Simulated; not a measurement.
System: ZrH, space group P4_2/mmc (No. 131).

Structure:
```yaml
crystal:
  lattice:
    - [3.24279, 0.00000, 0.00000]
    - [0.00000, 3.24279, 0.00000]
    - [0.00000, 0.00000, 4.94800]
  atoms:
    - { symbol: Zr, position: [0.00000, 0.50000, 0.00000] }
    - { symbol: Zr, position: [0.50000, 0.00000, 0.50000] }
    - { symbol: H, position: [0.00000, 0.00000, 0.75000] }
    - { symbol: H, position: [0.00000, 0.00000, 0.25000] }
```

Computed with an electronic-structure code: deformation of a crystal at fixed volume, lengths along the axis scaled against those across it, fractional coordinates fixed, by plane-wave density functional theory with PAW datasets, free energies less that of the undisturbed cell, pressure positive in compression; scalar-relativistic. Level: r2SCAN, no spin polarisation.

- wave cutoff: 500 eV
- k mesh: 16×16×12
- occupations: Gaussian
- smearing width: 0.15 eV
- k shift: (0, 0, 0) (mesh steps)
- start: as given
- path: tetragonal
- axis direction: (0, 0, 1) (Cartesian unit vector)

Describe the result: the energy change and pressure against relative axial ratio. The relative axial ratio takes the values 0.85, 0.92, 1.00, 1.10, 1.20.

The energy change is 33.40 meV/atom at relative axial ratio 0.85 and 83.09 meV/atom at 1.20; the lowest computed point is at relative axial ratio 1.00 (0.00 meV/atom), and no other minimum shows. The pressure goes from 1.219 GPa at relative axial ratio 0.85 to −0.661 GPa at 1.20, not monotonically, with a high of 1.525 GPa at 0.92, and changes sign near 1.11.

```tsv
axial ratio relative to the start	energy change (meV/atom)	pressure (GPa)
0.85	33.40	1.219
0.92	14.13	1.525
1.00	0.00	0.995
1.10	20.52	0.057
1.20	83.09	-0.661
```

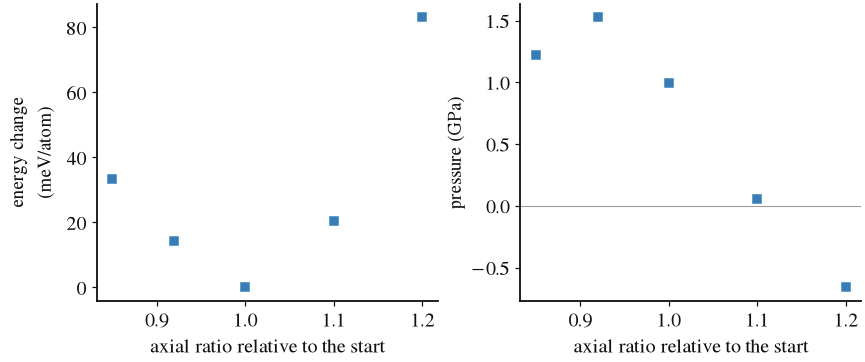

Note: reference crystal is not relaxed; the atomic fractions, and in a volume scan the shape, are frozen while scaling, which makes layered, chain and framework solids too stiff.

Cost: 5 of the runs behind this (r2SCAN single point; inputs of 4 atoms) needed 25 to 37 s of wall time each (median 35 s), on one thread of Arm Neoverse V2. Launch command: `dft run input.yaml --threads 1 --pin off --max-ram 2560MiB --backend cpu --events-out ev --progress --plain --runs-dir out`. The hosts were shared, and the program was a development build.
